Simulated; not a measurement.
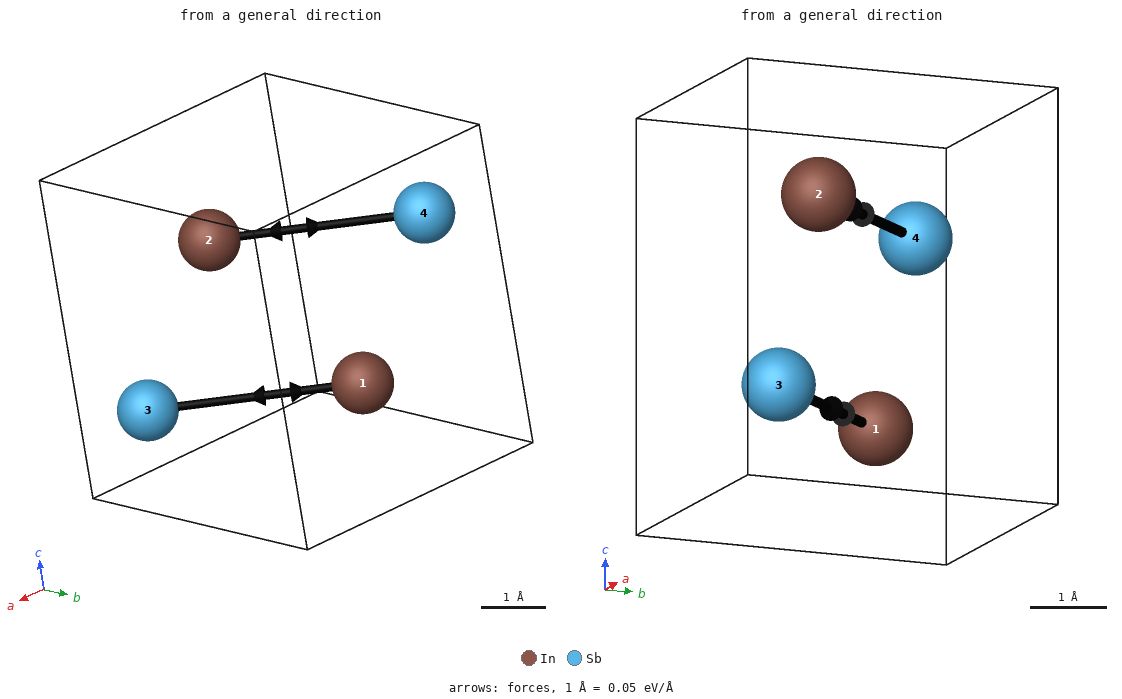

The figure gives a spheres-only picture of the atoms, viewed from two general directions. The edges of the simulation cell are marked. The arrows are the computed forces on the atoms.

System: InSb. Level of theory: DFT PBEsol, scalar-relativistic, plane waves, PAW. Settings were cutoff 420 eV, a 12×12×10 grid in reciprocal space, Gaussian smearing of 0.15 eV, no spin polarisation.

**Are the forces small enough to call this converged?**

No. The atoms still feel forces of up to about 0.11 eV/Å, above a usual threshold of 0.01 to 0.03 eV/Å.

**Identify the atom with the maximum force.**

Sb3 and Sb4, about 0.11 eV/Å.

**Average the force magnitudes by element.**

Mean magnitudes: about In 0.07 eV/Å, Sb 0.11 eV/Å.

Provenance: a structure listed in the Materials Project. The cell was then strained or its atoms displaced on purpose. It was the input of a calculation with the program.

Timing: the PBEsol single point behind this (4 atoms in its input) took 62 s (wall time) on one thread of Arm Neoverse V1, with a peak memory of 0.88 GiB. The host was shared, so the time is rough. The program was a development build.
